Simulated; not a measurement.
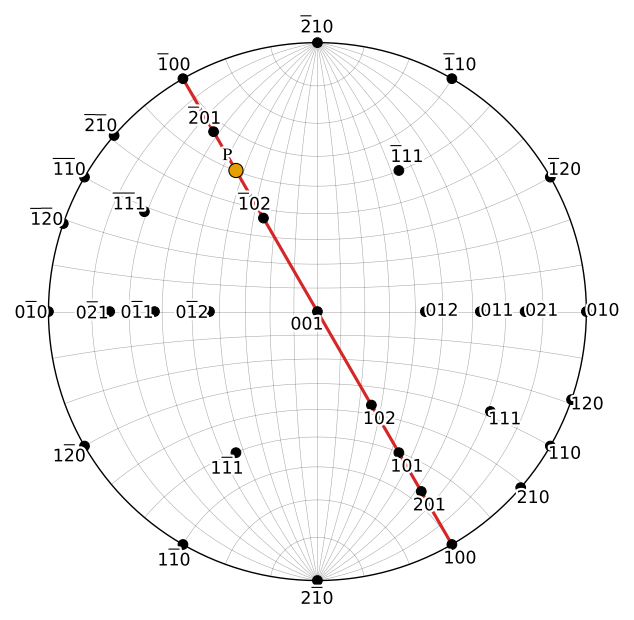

Stereographic projection of plane normals (upper hemisphere) centred on (0 0 1). Crystal: Li₂ZrN₂, the input geometry of an electronic-structure calculation (not necessarily at equilibrium). Geometry calculated from the standardised cell; symmetry tolerance 0.002 Å.

a = 3.278 Å, b = 3.278 Å, c = 5.434 Å, α = 90.00°, β = 90.00°, γ = 120.00°.

Index the pole marked P.

P is (−1 0 1), in four indices (−1 0 1 1), 62.4° from the centre.

Which zone does the coloured great circle trace?

The zone [0 1 0]: its poles satisfy k = 0.

What is the angle between the normals of (0 −1 2) and (−1 −1 1), and what are their d_hkl = 1/|g|?

38.6°; d = 1.963 Å and 1.569 Å.

Time and hardware: the PBEsol single point behind this (5 atoms in its input) took 1.6 s of wall time on one thread (processor not recorded). The program was a development build.
